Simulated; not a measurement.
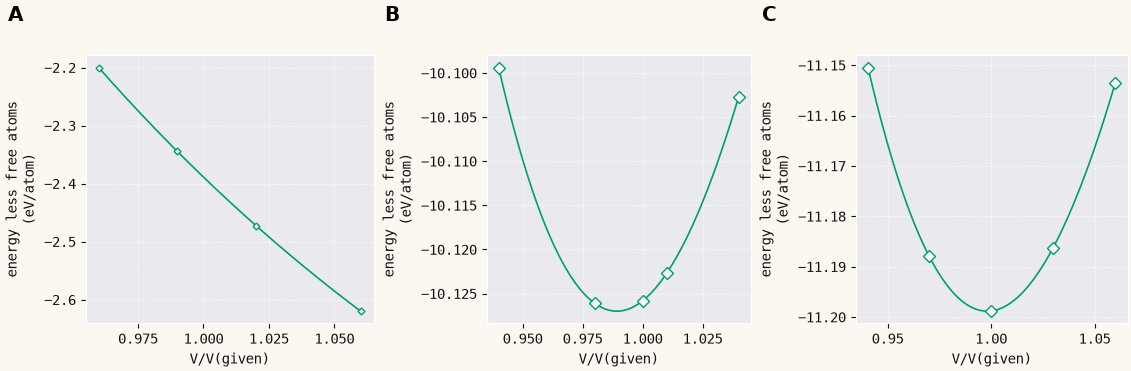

Each panel shows the energy less free atoms against V/V(given) for one of these solids: HfN, Fm-3m (No. 225), 11.5 Å³/atom; NaCl, Pm-3m (No. 221), 11.7 Å³/atom; WC, P-6m2 (No. 187), 10.3 Å³/atom.

Computed with an electronic-structure code: periodic Kohn-Sham DFT of a crystal at fixed atoms, scaled to the stated factor times the given cell; pressure positive in compression, energy less spherical unpolarised free atoms. Level: PBEsol.

### Match the panels to the solids.

A is NaCl (energy less free atoms from −2.6198 eV/atom to −2.2002 eV/atom); B is HfN (energy less free atoms from −10.1261 eV/atom to −10.0994 eV/atom, V0 11.4 Å³/atom, B0 285 GPa); C is WC (energy less free atoms from −11.1988 eV/atom to −11.1505 eV/atom, V0 10.29 Å³/atom, B0 408 GPa).

For HfN, limits of the calculation: no spin-orbit coupling on heavy atoms.

For NaCl, limits of the calculation: the volumes run don't bracket the minimum of the energy, so any equilibrium value is extrapolated.

For WC, limits of the calculation: no spin-orbit coupling on heavy atoms; shape and atomic fractions are frozen while scaling, which makes layered, chain and framework solids too stiff.

Timing: 14 timed runs behind this (inputs of 2 atoms) needed 4.8 to 67 s of wall time each (median 18 s), on one thread of Arm Neoverse V1 or Arm Neoverse V2. Launch command: `dft run input.yaml --threads 1 --pin off --max-ram 3072MiB --backend cpu --events-out ev --progress --plain --runs-dir out`. The hosts were shared with other jobs. The program was a development build.
